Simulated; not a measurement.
**Two runs on AlGaN2**

System: AlGaN2 (P1, 4 atoms in the cell).
Method of the first run: DFT r2SCAN, scalar-relativistic, plane waves, PAW, no spin polarisation.

The structure derives from a Materials Project entry. Text and figures count atoms from 1; the logs count them from 0 in places.

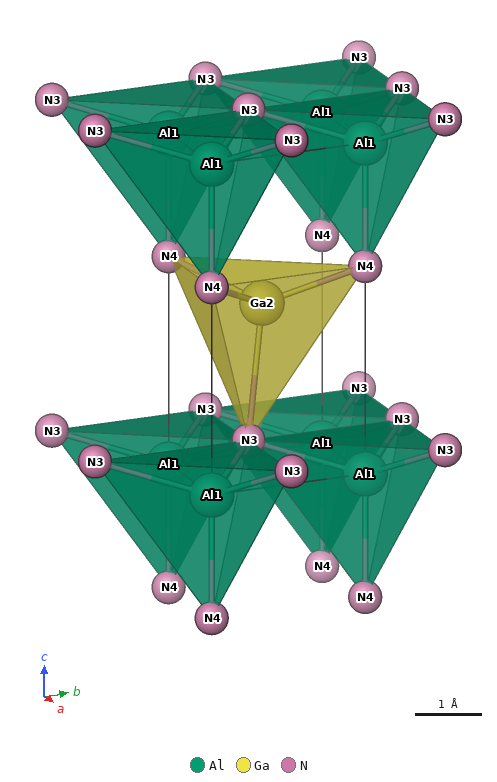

Fig. 1: The input geometry (polyhedral view of the cell of the calculation, seen slightly off an axis; polyhedra are completed across the faces of the cell; atoms are numbered from 1 in the order of the input). An atom can appear more than once, as a periodic image.

## Input, the first run
```yaml
crystal:
  lattice:
    - [3.14336409, 0.0, 0.0]
    - [-1.571682045, 2.7222331553, 0.0]
    - [0.0, 0.0, 5.0930501115]
  atoms:
    - { symbol: Al, position: [0.0, 0.0, 0.9993125558] }
    - { symbol: Ga, position: [0.7535815365, 0.396959434, 0.5313093297] }
    - { symbol: "N", position: [0.6666666667, 0.3333333333, 0.1122040998] }
    - { symbol: "N", position: [0.0, 0.0, 0.6275821489] }
basis:
  ecutwfc: 500
kpoints:
  mp_grid: { grid: [12, 12, 6] }
hamiltonian:
  xc: r2scan
scf:
  occupations: { method: gaussian, width: 0.05 }
output:
  forces: true
  stress: true
  eigenvalues: true
  write_density: true
  write_potential: true
  elf: true
  volumetric_format: npy
```

Launched with:
```bash
dft run input.yaml --threads 1 --pin off --max-ram 2560MiB --backend cpu --events-out ev --progress --plain --runs-dir out
```

Hardware: 1 thread of Intel Xeon @ 2.50GHz (Skylake/Cascade Lake), 189 GiB of memory available, shared host.

## Output, shortened to warnings, some set-up lines, iterations and results (the first run)
```
Basis set: ecut = 500 eV, 1099 PW (Γ), exchange–correlation on 96×96×160 points (64 copies of the dense FFT grid, shifted against one another)
Symmetry: 1 space group operations
k-points: 436 of 864 (time reversal used)
Initial density: superposition of atomic densities (neutral atoms: chi_scale 0, normalization atom), corrected by the library's trained network
[...]
SCF iter   1: F=—  HF=-5103.993411 eV  |F-HF|=—  |Δ(HF+E_count)|=         —  Δρ=1.02e-2  dr2=2.71e-2  dr2_τ=2.71e-1  ethr=1.77e-3  ⟨swp⟩=5.3  Hψ=37715  notcnv=0
SCF iter   2: F=—  HF=-5104.093286 eV  |F-HF|=—  |Δ(HF+E_count)|=   9.99e-2  Δρ=4.53e-3  dr2=4.92e-3  dr2_τ=2.43e-4  ethr=1.04e-4  ⟨swp⟩=2.1  Hψ=18375  notcnv=0
SCF iter   3: F=—  HF=-5104.093062 eV  |F-HF|=—  |Δ(HF+E_count)|=   2.24e-4  Δρ=2.73e-3  dr2=1.27e-3  dr2_τ=9.66e-5  ethr=1.89e-5  ⟨swp⟩=2.0  Hψ=13831  notcnv=0
SCF iter   4: F=—  HF=-5104.093056 eV  |F-HF|=—  |Δ(HF+E_count)|=   5.83e-6  Δρ=8.39e-4  dr2=3.65e-4  dr2_τ=6.99e-5  ethr=4.89e-6  ⟨swp⟩=2.6  Hψ=12147  notcnv=0
SCF iter   5: F=—  HF=-5104.092975 eV  |F-HF|=—  |Δ(HF+E_count)|=   8.09e-5  Δρ=2.13e-4  dr2=2.05e-5  dr2_τ=3.09e-6  ethr=1.40e-6  ⟨swp⟩=2.0  Hψ=10549  notcnv=0
SCF iter   6: F=—  HF=-5104.092970 eV  |F-HF|=—  |Δ(HF+E_count)|=   5.39e-6  Δρ=5.62e-5  dr2=7.72e-7  dr2_τ=8.70e-8  ethr=7.87e-8  ⟨swp⟩=2.2  Hψ=10384  notcnv=0
SCF iter   7: F=—  HF=-5104.092970 eV  |F-HF|=—  |Δ(HF+E_count)|=   8.21e-8  Δρ=2.28e-5  dr2=1.74e-7  dr2_τ=7.36e-9  ethr=3.85e-10  ⟨swp⟩=9.1  Hψ=58238  notcnv=0
SCF iter   8: F=-5104.092970 eV  HF=-5104.092970 eV  |F-HF|=5.81e-10  |Δ(HF+E_count)|=   1.75e-8  Δρ=3.26e-6  dr2=1.57e-9  dr2_τ=1.08e-10  ethr=3.85e-10  ⟨swp⟩=8.0  Hψ=41356  …
SCF 1 converged in 8 iterations: F = -5104.092970 eV  dr2 = 1.57e-9
SCF converged after 8 iterations
Free energy (F): -5104.092970 eV
Harris-Foulkes:  -5104.092970 eV  (|F-HF|=5.81e-10)
Internal energy: -5104.092970 eV  (E = F + TS)
E sigma→0 (E₀):  -5104.092970 eV
Fermi energy:    9.915876 eV
--- Per-component energies (eV) ---
  E_band       = -16.491412
  E_kinetic    = 409.102543
  E_local      = -2586.260779  (includes V_loc(G=0)·N_el)
  E_nonlocal   = 530.726624
  E_hartree    = 1176.802100
  E_xc         = -221.144157
  E_vxc        = -263.501852  (∫ρ·V_xc dr)
  E_paw        = -2739.077449  (= ΣΔE_a)
  E_vpaw       = -474.441046  (= ΣTr[D̂ρ^β])
  E_aug_tail   = -0.000002  (compensation charges beyond the density's cutoff)
  E_vtau       = 14.279784  (kinetic-family band-sum trace: ∫τ·v_τ [+ j·A + Jᵃ·Aᵃ] dr)
  E_ewald      = -1673.469543
  E_core_change = -0.772307  (= ΣΔE_core)
  E_smearing   = -0.000000  (= −TS)
  E_closure    = 0.000000  (closes the sum)
  Σ components = -5104.092970   (vs F -5104.092970, Δ=0.00e0)
--- Forces (eV/Å), atoms counted from 1 ---
  atom   1  Al     0.06187696     0.10568880     1.42583113
  atom   2  Ga    -1.57328691    -3.72644097    -3.33664477
  atom   3  N      0.24733682     0.23104726     0.32701487
  atom   4  N      1.26407854     3.38971034     1.58390106
  max |Σ_I F_I| component: 1.02e-4 eV/Å
--- Stress (GPa, compression-positive) ---
        0.415271      -7.252049       1.192144
       -7.252051      20.138572       5.112666
        1.192139       5.112799      -1.917748
  P = ⅓ Tr σ = 6.2120 GPa (62.120 kbar)
```

The second run used a changed input.

## The two runs side by side

| quantity | the first run | the second run |
| --- | --- | --- |
| outcome | converged | converged |
| free energy per atom (eV) | −1276.0232 | −1276.1987 |
| gap on the mesh (eV) | 3.17 | 3.36 |
| pressure (GPa) | 6.21 | 0.48 |
| largest force (eV/Å) | 5.244 | 1.259 |
| SCF iterations | 8 | 8 |
| irreducible k-points | 436 | 436 |
| plane waves at Γ | 1099 | 1099 |
| wall time (shared host) | 2.7 min | 2.6 min |

What was changed in the input?

The change (lines with − go, lines with + come):
```diff
-    - { symbol: Ga, position: [0.7535815365, 0.396959434, 0.5313093297] }
+    - { symbol: Ga, position: [0.6883953841, 0.3492398585, 0.5058032366] }
```

With the same functional and potentials, the second run lies 175.5 meV per atom lower. The gap on the mesh goes from 3.17 to 3.36 eV. The pressure goes from 6.21 to 0.48 GPa. The largest force goes from 5.244 to 1.259 eV/Å. The number of SCF iterations is the same.

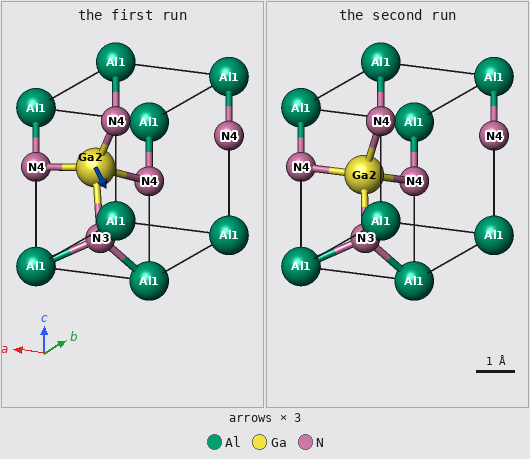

Fig. 2: The two input geometries at one scale (ball-and-stick view of the cell of the calculation, seen at an oblique angle). The blue arrows on the first give the shifts of the atoms relative to the cell, magnified 3 times. The atom that moves furthest is Ga2 (0.22 Å). Al and N stay in place. The cell stays as it was. Among the contacts that change: Ga2–N4 1.722 → 1.877 Å, Ga2–N3 2.149 → 2.006 Å.

## Output, shortened to warnings, some set-up lines, iterations and results (the second run)
```
Basis set: ecut = 500 eV, 1099 PW (Γ), exchange–correlation on 96×96×160 points (64 copies of the dense FFT grid, shifted against one another)
Symmetry: 1 space group operations
k-points: 436 of 864 (time reversal used)
Initial density: superposition of atomic densities (neutral atoms: chi_scale 0, normalization atom), corrected by the library's trained network
[...]
SCF iter   1: F=—  HF=-5104.695237 eV  |F-HF|=—  |Δ(HF+E_count)|=         —  Δρ=9.96e-3  dr2=2.60e-2  dr2_τ=2.51e-1  ethr=1.77e-3  ⟨swp⟩=5.3  Hψ=37473  notcnv=0
SCF iter   2: F=—  HF=-5104.795192 eV  |F-HF|=—  |Δ(HF+E_count)|=   1.00e-1  Δρ=4.51e-3  dr2=5.42e-3  dr2_τ=2.12e-4  ethr=1.00e-4  ⟨swp⟩=2.1  Hψ=18386  notcnv=0
SCF iter   3: F=—  HF=-5104.794847 eV  |F-HF|=—  |Δ(HF+E_count)|=   3.46e-4  Δρ=2.81e-3  dr2=1.33e-3  dr2_τ=1.00e-4  ethr=2.09e-5  ⟨swp⟩=2.0  Hψ=14154  notcnv=0
SCF iter   4: F=—  HF=-5104.794812 eV  |F-HF|=—  |Δ(HF+E_count)|=   3.44e-5  Δρ=6.53e-4  dr2=1.99e-4  dr2_τ=5.00e-5  ethr=5.10e-6  ⟨swp⟩=2.3  Hψ=11106  notcnv=0
SCF iter   5: F=—  HF=-5104.794777 eV  |F-HF|=—  |Δ(HF+E_count)|=   3.50e-5  Δρ=1.80e-4  dr2=1.41e-5  dr2_τ=1.76e-6  ethr=7.66e-7  ⟨swp⟩=2.0  Hψ=12405  notcnv=0
SCF iter   6: F=—  HF=-5104.794773 eV  |F-HF|=—  |Δ(HF+E_count)|=   3.79e-6  Δρ=5.50e-5  dr2=9.11e-7  dr2_τ=1.48e-7  ethr=5.41e-8  ⟨swp⟩=2.0  Hψ=10017  notcnv=0
SCF iter   7: F=—  HF=-5104.794773 eV  |F-HF|=—  |Δ(HF+E_count)|=   1.18e-8  Δρ=2.46e-5  dr2=1.77e-7  dr2_τ=8.64e-9  ethr=3.51e-9  ⟨swp⟩=2.0  Hψ=10031  notcnv=0
SCF iter   8: F=-5104.794773 eV  HF=-5104.794773 eV  |F-HF|=6.44e-10  |Δ(HF+E_count)|=   1.83e-8  Δρ=3.87e-6  dr2=2.23e-9  dr2_τ=1.32e-10  ethr=3.85e-10  ⟨swp⟩=7.5  Hψ=40442  …
SCF 1 converged in 8 iterations: F = -5104.794773 eV  dr2 = 2.23e-9
SCF converged after 8 iterations
Free energy (F): -5104.794773 eV
Harris-Foulkes:  -5104.794773 eV  (|F-HF|=6.44e-10)
Internal energy: -5104.794773 eV  (E = F + TS)
E sigma→0 (E₀):  -5104.794773 eV
Fermi energy:    9.985474 eV
--- Per-component energies (eV) ---
  E_band       = -12.180129
  E_kinetic    = 407.843604
  E_local      = -2565.114160  (includes V_loc(G=0)·N_el)
  E_nonlocal   = 530.781060
  E_hartree    = 1169.416206
  E_xc         = -220.703935
  E_vxc        = -262.906820  (∫ρ·V_xc dr)
  E_paw        = -2739.783343  (= ΣΔE_a)
  E_vpaw       = -475.858593  (= ΣTr[D̂ρ^β])
  E_aug_tail   = -0.000004  (compensation charges beyond the density's cutoff)
  E_vtau       = 14.243525  (kinetic-family band-sum trace: ∫τ·v_τ [+ j·A + Jᵃ·Aᵃ] dr)
  E_ewald      = -1686.461895
  E_core_change = -0.772307  (= ΣΔE_core)
  E_smearing   = -0.000000  (= −TS)
  E_closure    = 0.000000  (closes the sum)
  Σ components = -5104.794773   (vs F -5104.794773, Δ=0.00e0)
--- Forces (eV/Å), atoms counted from 1 ---
  atom   1  Al     0.02097396     0.02354410     0.37214483
  atom   2  Ga    -0.58286519    -0.68386801    -0.88231273
  atom   3  N      0.05750072     0.05634396     0.20690229
  atom   4  N      0.50439072     0.60398018     0.30334517
  max |Σ_I F_I| component: 7.96e-5 eV/Å
--- Stress (GPa, compression-positive) ---
       -0.291648      -1.500412       0.847552
       -1.500413       2.999718       1.073669
        0.847552       1.073795      -1.275535
  P = ⅓ Tr σ = 0.4775 GPa (4.775 kbar)
```
